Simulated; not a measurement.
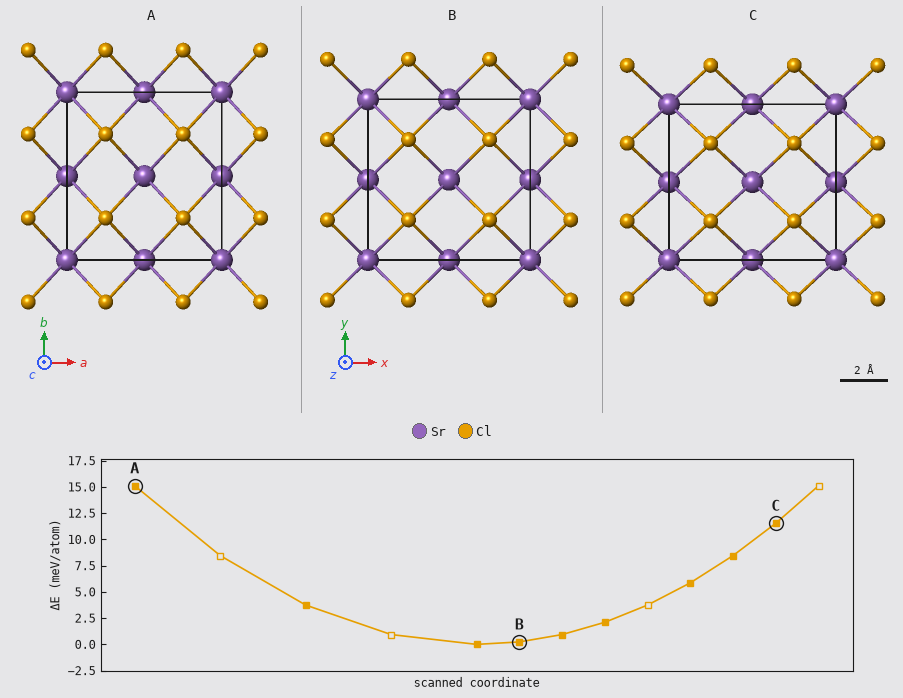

Frames of a one-coordinate scan of crystalline SrCl2 (Fm-3m). x, y and z are the Cartesian axes of the input. Hollow markers are points alike by symmetry, not computed again. Style: ball-and-stick. Shown: the conventional cell (4 times the calculation's cell), along the c axis. Lengths and directions refer to the drawn axes.

Computed with DFT PBE, scalar-relativistic, plane waves, PAW. Set-up: plane-wave cutoff 420 eV; k-point mesh 6 × 6 × 6; occupations gaussian; smearing width 0.05 eV; no spin polarisation. Energies (free energies at the smearing named) are counted from the cell as listed in its source, which wasn't relaxed.

### Which coordinate changes from frame to frame?

The cell is strained along x and oppositely along y, with the atoms kept at their fractional coordinates. In the frames the strain is −0.04 (A), 0.005 (B), 0.035 (C). Of the computed points the lowest is at the strain 0.00, 0.0 meV/atom. At the ends of the scan the energy is 15.1 meV/atom (−0.04) and 15.1 meV/atom (0.04). The unrelaxed reference is under a pressure of 1.1 GPa. The distortion takes the space group from Fm-3m to Fmmm. At the strain −0.04 the cell of the drawing goes a 6.971 → 6.692 Å, b 6.971 → 7.250 Å.

Cost: 9 of the runs behind this (PBE single point; inputs of 3 atoms) needed 1.1 to 4.5 s of wall time each (median 3 s), on one thread of Intel Xeon 6975P-C (Granite Rapids), where recorded. Launch command of the longest: `dft run input.yaml --threads 1 --pin off --max-ram 1228MiB --backend cpu --events-out ev --progress --plain --runs-dir out`. Some hosts were shared, so the times are rough. The program was a development build.
